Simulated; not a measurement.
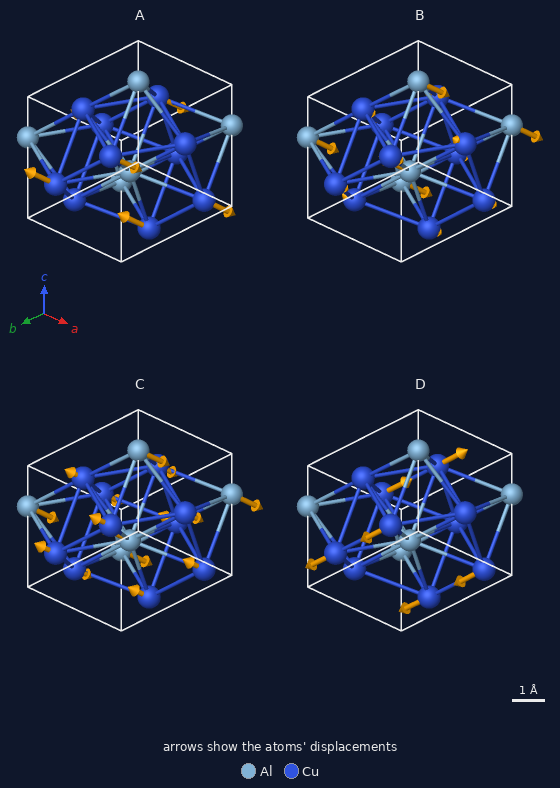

Four optical modes of crystalline AlCu$_{3}$ at the zone centre, in no order. The orange arrows are the displacements of the atoms (eigenvector over the root of the mass), of arbitrary overall length and sign. A ball-and-stick model of the cell of the calculation, seen from a free direction.

The calculation used an electronic-structure code, DFT LDA, scalar-relativistic, plane waves, PAW. (plane-wave cutoff 420 eV; k-point mesh 8 × 8 × 8; occupations fermi dirac; smearing width 0.15 eV; no spin polarisation)

The frequencies depend somewhat on the k-mesh and the smearing.

Rank the modes by frequency, softest first.

D (122 cm⁻¹), A (140 cm⁻¹), C (179 cm⁻¹), B (325 cm⁻¹). D, B₃g: The Al and Cu (2b) atoms hardly move; all motion is along b; atoms of one kind move against one another, with no net shift of their sublattice. A, A_u: The Al and Cu (2b) atoms stay at rest; all motion is along a; atoms of one kind move against one another, with no net shift of their sublattice. C, B₂g: All motion is along a; atoms of one kind move against one another, with no net shift of any sublattice; the kinetic energy is shared as Cu 69 %, Al 31 %. B, B₂g: All motion is along a; atoms of one kind move against one another, with no net shift of any sublattice; the kinetic energy is shared as Al 69 %, Cu 31 %. The crystal is metallic in this run.

The LDA phonon run behind this needed 8.3 min (wall time) on 4 threads of Intel Xeon at 2.7 GHz, with a peak memory of 3.5 GiB. Command: `dft run input.yaml --threads 4 --pin off --max-ram 12288MiB --backend cpu --events-out ev --progress --plain --runs-dir out`. The host was shared, so the time is rough. The program was a development build.
